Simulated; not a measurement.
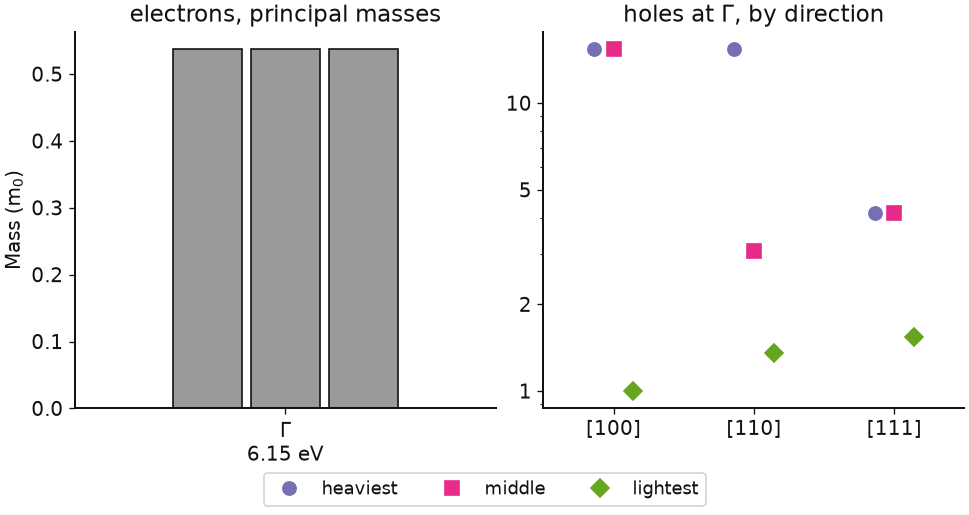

Effective masses at the band extrema of rocksalt KF, space group Fm-3m (No. 225), 2 atoms in the primitive cell, in a cell relaxed beforehand (cubic a = 5.308 Å), in units of the free-electron mass, from finite differences of the levels. Left, the three principal masses of each conduction valley, with its energy above the valence top; right, the masses of the bands that meet at the valence top.

Method: PBEsol, built-in PAW set, no spin polarisation, no spin-orbit coupling, 8×8×8 k mesh, 420 eV cutoff, fixed occupations.

> What are the masses of the lowest valley?

It lies at Γ, 6.15 eV above the valence top, and is isotropic with m* = 0.537.

> How do the hole masses depend on direction?

Along [100] 15.5, 15.5 and 0.998; along [110] 15.5, 3.05 and 1.35; along [111] 4.17, 4.17 and 1.53.

Not shown: another valence maximum at X, 0.051 eV under the top.

The PAW data sets were made with another functional. LDA, GGA and most meta-GGA functionals understate gaps. Without spin-orbit coupling the bands that meet at the top aren't the heavy and light holes of experiment. An understated gap makes light masses too light.

The run behind this (2 atoms in its input) needed 1.2 s (wall time) on one thread of Intel Xeon Platinum 8488C (Sapphire Rapids), with a peak memory of 0.28 GiB. The command was `dft run input.yaml --threads 1 --pin off --max-ram 3072MiB --backend cpu --events-out ev --progress --plain --runs-dir out`. The host was shared, so the time is rough. The program was a development build.
